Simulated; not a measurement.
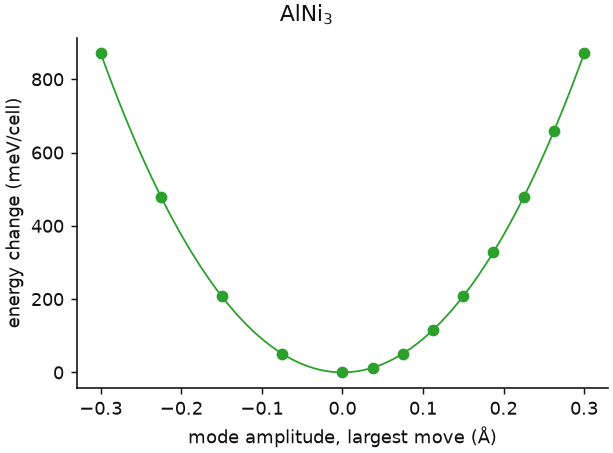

Plotted: energy change against mode amplitude for AlNi₃, space group Fm-3m (No. 225).

Starting cell:
```yaml
crystal:
  lattice:
    - [0.00000, 2.79841, 2.79841]
    - [2.79841, 0.00000, 2.79841]
    - [2.79841, 2.79841, 0.00000]
  atoms:
    - { symbol: Al, position: [0.50000, 0.50000, 0.50000] }
    - { symbol: Ni, position: [0.25000, 0.25000, 0.25000] }
    - { symbol: Ni, position: [0.00000, 0.00000, 0.00000] }
    - { symbol: Ni, position: [0.75000, 0.75000, 0.75000] }
```

Displacement pattern for amplitude 1 (x, y, z for each atom, in the order of the cell):
| atom | x | y | z |
| --- | --- | --- | --- |
| Al1 | −0.46 | 0.00 | 0.00 |
| Ni2 | −0.40 | 0.00 | 0.00 |
| Ni3 | 1.00 | 0.00 | 0.00 |
| Ni4 | −0.40 | 0.00 | 0.00 |

How it was computed, with an electronic-structure code: a normal mode of the cell frozen into a crystal at growing amplitude, by plane-wave density functional theory with PAW datasets, free energies less that of the undisturbed cell, pressure positive in compression; scalar-relativistic. Level: PBEsol, no spin polarisation.

- wave cutoff: 420 eV
- k mesh: 14×14×14
- occupations: Gaussian
- smearing width: 0.15 eV
- k shift: (0, 0, 0) (mesh steps)
- start: relaxed

The points at mode amplitude −0.225, −0.075, 0.15 and 0.3 follow from computed ones by symmetry.

From this curve and the settings, what does the calculation give for the force along the mode and pressure at the same points?

The force along the mode falls from 6.1 eV/Å at mode amplitude −0.3000 Å to −6.1 eV/Å at 0.3000 Å, and changes sign near 0.000 Å. The pressure goes from 11.1 GPa at mode amplitude −0.3000 Å to 11.1 GPa at 0.3000 Å, not monotonically, with a low of 0.1 GPa at 0.0000 Å.

| mode amplitude, largest move (Å) | force along the mode (eV/Å) | pressure (GPa) |
| --- | --- | --- |
| −0.3000 | 6.1 | 11.1 |
| −0.2250 | 4.4 | 6.3 |
| −0.1500 | 2.8 | 2.8 |
| −0.0750 | 1.4 | 0.7 |
| 0.0000 | 0.0 | 0.1 |
| 0.0375 | −0.7 | 0.2 |
| 0.0750 | −1.4 | 0.7 |
| 0.1125 | −2.1 | 1.6 |
| 0.1500 | −2.8 | 2.8 |
| 0.1875 | −3.6 | 4.4 |
| 0.2250 | −4.4 | 6.3 |
| 0.2625 | −5.2 | 8.5 |
| 0.3000 | −6.1 | 11.1 |

Caveats: no spin polarisation, a magnetic state may lie lower.

Cost: 9 of the runs behind this (PBEsol single point; inputs of 4 atoms) took 5 to 19 s of wall time each (median 16 s), on 1 to 2 threads of Intel Xeon 6975P-C (Granite Rapids) or Intel Xeon Platinum 8488C (Sapphire Rapids). Launch command of the longest: `dft run input.yaml --threads 2 --pin off --max-ram 5120MiB --backend cpu --events-out ev --progress --plain --runs-dir out`. The hosts were shared, so the times are rough. The program was a development build.
